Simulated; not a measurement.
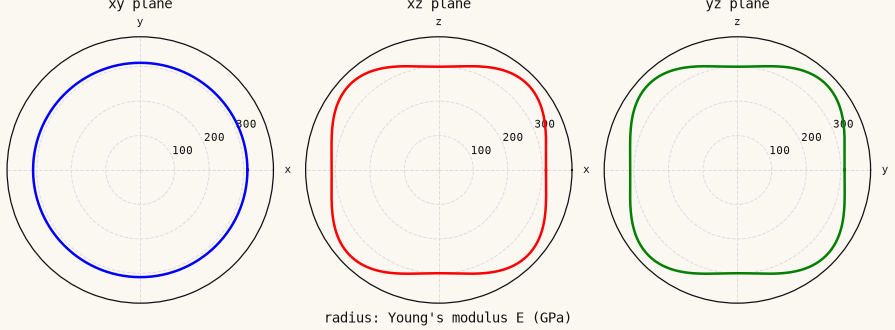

Caption: Young's modulus as a function of direction in the xy, xz and yz planes for Ti₂AlC, space group P6_3/mmc (No. 194).

Over all directions E runs from 300 to 358 GPa, a ratio of 1.19. E is 311 GPa along x, 311 GPa along y and 300 GPa along z, and 353 GPa along the body diagonal x + y + z. The Hill averages are K = 179 GPa and G = 141 GPa with the ions clamped, Poisson's ratio 0.19; K/G = 1.27, below Pugh's empirical 1.75, a sign of brittle behaviour.

How it was computed, with an electronic-structure code: elastic stress-strain coefficients at zero temperature from small strains of the given cell, Voigt order xx yy zz yz xz xy, Cartesian axes of the cell vectors; plane waves with PAW datasets, Γ-centred k mesh. Level: LDA, no spin polarisation.

wave cutoff 420 eV; k mesh 12×12×4; occupations Fermi–Dirac; smearing width 0.15 eV; ions clamped; strain amplitude 0.005.

Starting cell:
```yaml
crystal:
  lattice:
    - [3.01301, 0.00000, 0.00000]
    - [-1.50650, 2.60934, 0.00000]
    - [0.00000, 0.00000, 13.52335]
  atoms:
    - { symbol: Ti, position: [0.33333, 0.66667, 0.08371] }
    - { symbol: Ti, position: [0.66667, 0.33333, 0.58371] }
    - { symbol: Ti, position: [0.66667, 0.33333, 0.91629] }
    - { symbol: Ti, position: [0.33333, 0.66667, 0.41629] }
    - { symbol: Al, position: [0.33333, 0.66667, 0.75000] }
    - { symbol: Al, position: [0.66667, 0.33333, 0.25000] }
    - { symbol: C, position: [0.00000, 0.00000, 0.00000] }
    - { symbol: C, position: [0.00000, 0.00000, 0.50000] }
```

Keep in mind: metal sensitive to the k mesh.

Input file:
```
crystal:
  lattice:
    - [3.013005236, 0.0, 0.0]
    - [-1.506502618, 2.6093390761, 0.0]
    - [0.0, 0.0, 13.5233498379]
  atoms:
    - { symbol: Ti, position: [0.3333333333, 0.6666666667, 0.0837077118] }
    - { symbol: Ti, position: [0.6666666667, 0.3333333333, 0.5837077118] }
    - { symbol: Ti, position: [0.6666666667, 0.3333333333, 0.9162922882] }
    - { symbol: Ti, position: [0.3333333333, 0.6666666667, 0.4162922882] }
    - { symbol: Al, position: [0.3333333333, 0.6666666667, 0.75] }
    - { symbol: Al, position: [0.6666666667, 0.3333333333, 0.25] }
    - { symbol: C, position: [0.0, 0.0, 0.0] }
    - { symbol: C, position: [0.0, 0.0, 0.5] }
basis:
  ecutwfc: 420
kpoints:
  mp_grid: { grid: [12, 12, 4] }
hamiltonian:
  xc: lda
scf:
  occupations: { method: fermi_dirac, width: 0.15 }
output:
  forces: true
  stress: true
  eigenvalues: true
elastic:
  mode: clamped_ion
  amplitude: 0.005
  stencil: two_point
```

Command:
```bash
dft run input.yaml --threads 2 --pin off --max-ram 6144MiB --backend cpu --events-out ev --progress --plain --runs-dir out
```

The LDA elastic-constant run behind this (8 atoms in its input) took 96 s on 2 threads of virtual AMD Turin (Zen 5), with a peak memory of 0.89 GiB. The host was shared with other jobs. The program was a development build.
